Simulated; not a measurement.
Structure: a (110) slab cut from HfO2 (Fm-3m), of composition Hf4HO9 (not the bulk's), ended by HfO₂ planes, 28 atoms in the cell; a = 7.17 Å, b = 5.07 Å, c = 25.06 Å, α = 90.00°, β = 90.00°, γ = 90.00°.

Method: DFT PBE+D3(BJ), scalar-relativistic, plane waves, PAW, no spin polarisation, 2×3×1 k mesh, 420 eV cutoff.

What does the potential across the slab give for the band edges against vacuum?

From the vacuum level at the right face the ionisation potential is 6.09 eV and the electron affinity 4.41 eV; at the left face they are 3.52 and 1.84 eV. The slab's gap, their difference before rounding, is 1.68 eV. The vacuum level is 2.58 eV higher at the right than at the left, so the slab carries a dipole along its normal; the ramp in the vacuum, at or near the edge of the plot, is the dipole correction that keeps each side flat. The outermost atoms are 7.3 Å apart, which leaves 17.8 Å of vacuum in a cell 25.1 Å high.

Spin-orbit coupling is left out, which matters for Hf.

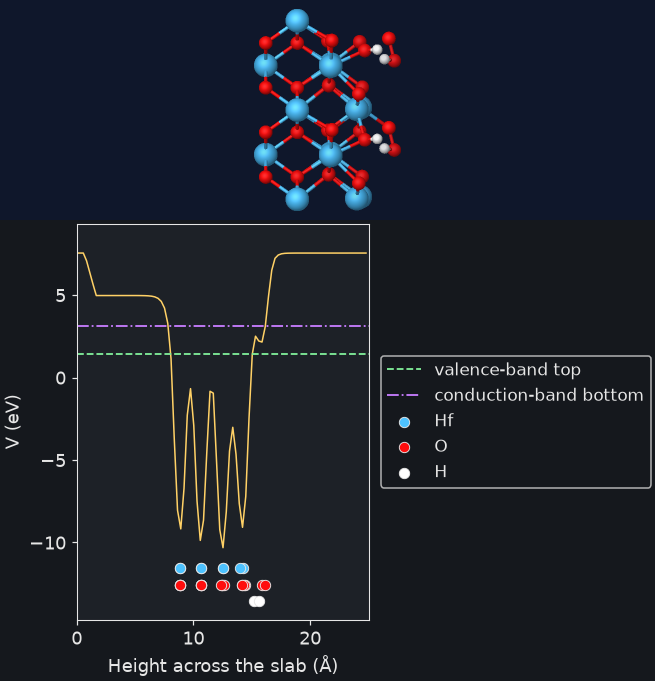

Plane-averaged electrostatic potential energy of an electron across the slab; circles at the bottom mark the heights of the atoms (positions after relaxation). The structure is drawn too.

The PBE+D3(BJ) relaxation behind this (28 atoms in its input) took 7.2 min on 4 threads of Intel Xeon 6975P-C (Granite Rapids), with a peak memory of 2.8 GiB. Launch command: `dft run input.yaml --threads 4 --pin off --max-ram 10240MiB --backend cpu --events-out ev --progress --plain --runs-dir out`. The host was shared, so the time is rough. The program was a development build.
